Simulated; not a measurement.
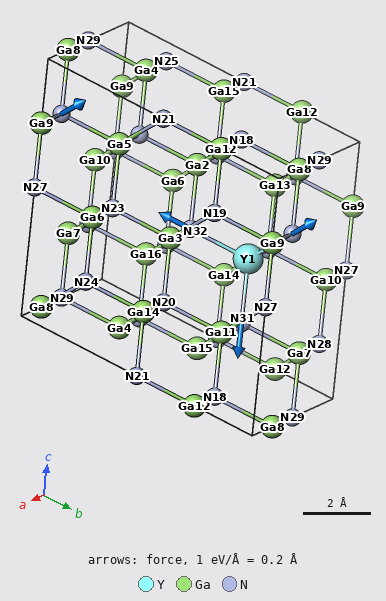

Starting geometry of a defect cell of composition YGa₁₅N₁₆ with the computed forces as blue arrows. Style: ball-and-stick. Shown: the cell of the calculation (origin shifted), slightly off an axis.

Case: Y on a Ga site (a), charge +0, atoms relaxed at the host's cell.

Theory: DFT PBE, scalar-relativistic, plane waves, PAW.

Input file:
```yaml
crystal:
  lattice:
    - [4.5484769875, 4.5484769875, 4.5484769875]
    - [-4.5484769875, 4.5484769875, -4.5484769875]
    - [-4.5484769875, -4.5484769875, 4.5484769875]
  atoms:
    - { symbol: "Y", position: [0.5, 0.75, 0.75] }
    - { symbol: Ga, position: [0.5, 0.5, 0.0] }
    - { symbol: Ga, position: [0.75, 0.5, 0.75] }
    - { symbol: Ga, position: [0.5, 0.25, 0.25] }
    - { symbol: Ga, position: [0.75, 0.25, 0.0] }
    - { symbol: Ga, position: [0.0, 0.25, 0.75] }
    - { symbol: Ga, position: [0.5, 0.0, 0.5] }
    - { symbol: Ga, position: [0.75, 0.0, 0.25] }
    - { symbol: Ga, position: [0.0, 0.0, 0.0] }
    - { symbol: Ga, position: [0.25, 0.0, 0.75] }
    - { symbol: Ga, position: [0.75, 0.75, 0.5] }
    - { symbol: Ga, position: [0.0, 0.75, 0.25] }
    - { symbol: Ga, position: [0.25, 0.75, 0.0] }
    - { symbol: Ga, position: [0.0, 0.5, 0.5] }
    - { symbol: Ga, position: [0.25, 0.5, 0.25] }
    - { symbol: Ga, position: [0.25, 0.25, 0.5] }
    - { symbol: "N", position: [0.75, 0.0, 0.0] }
    - { symbol: "N", position: [0.75, 0.75, 0.25] }
    - { symbol: "N", position: [0.0, 0.75, 0.0] }
    - { symbol: "N", position: [0.75, 0.5, 0.5] }
    - { symbol: "N", position: [0.0, 0.5, 0.25] }
    - { symbol: "N", position: [0.25, 0.5, 0.0] }
    - { symbol: "N", position: [0.75, 0.25, 0.75] }
    - { symbol: "N", position: [0.0, 0.25, 0.5] }
    - { symbol: "N", position: [0.25, 0.25, 0.25] }
    - { symbol: "N", position: [0.5, 0.25, 0.0] }
    - { symbol: "N", position: [0.0, 0.0, 0.75] }
    - { symbol: "N", position: [0.25, 0.0, 0.5] }
    - { symbol: "N", position: [0.5, 0.0, 0.25] }
    - { symbol: "N", position: [0.25, 0.75, 0.75] }
    - { symbol: "N", position: [0.5, 0.75, 0.5] }
    - { symbol: "N", position: [0.5, 0.5, 0.75] }
  host:
    lattice:
      - [0.0, 2.2742384937, 2.2742384937]
      - [2.2742384937, 0.0, 2.2742384937]
      - [2.2742384937, 2.2742384937, 0.0]
    atoms:
      - { symbol: Ga, position: [0.0, 0.0, 0.0] }
      - { symbol: "N", position: [0.75, 0.75, 0.75] }
basis:
  ecutwfc: 420
  xc_grid: 2
kpoints:
  mp_grid: { grid: [2, 2, 2], shift: [0.5, 0.5, 0.5] }
hamiltonian:
  xc: pbe
scf:
  occupations: { method: gaussian, width: 0.01 }
output:
  forces: true
  stress: false
  eigenvalues: true
  charged_corrections:
    defect_position: [0.5, 0.75, 0.75]
    epsilon: [[10.9988, 0.0, 0.0], [0.0, 10.9988, 0.0], [0.0, 0.0, 10.9988]]
relax:
  adjacent_minimum: "off"
  f_tol: 0.025
  max_steps: 45
```

Launched with:
```bash
dft run input.yaml --threads 4 --pin off --max-ram 6144MiB --backend cpu --events-out ev --progress --plain --runs-dir out
```

**What follows when this structure is relaxed?**

It isn't relaxed: the largest force vector, on N atoms, is 5.50 eV/Å. The atoms end up moving mostly along the starting forces (cosine between the two patterns 0.93). The energy falls by 2.164 eV per cell of the calculation in 3 geometry steps. The largest force component goes from 3.2 to 0.011 eV/Å. The largest moves, 0.21 Å, are those of N17, N30, N31 and N32. N32 goes along −b. Largest moves by element: N 0.21 Å, Ga 0.05 Å. Y stays in place. The cell doesn't change. Among the contacts that change: Y1–N17 1.970 → 2.182 Å, Ga10–N30 1.970 → 1.935 Å, Ga10–N27 1.970 → 1.953 Å, Ga10–N26 1.970 → 1.974 Å. Among the angles between lasting bonds that change: N20–Ga14–N30 109.5° → 104.6°, Y1–N31–Ga7 109.5° → 104.7°, Ga7–N31–Ga11 109.5° → 113.8°.

Limits of the set-up: the periodic images lie only 7.9 Å apart, so the values are limited by the cell's size.

Cost: the PBE relaxation behind this (32 atoms in its input) took 22 s of wall time on 4 threads (processor not recorded). The program was a development build.
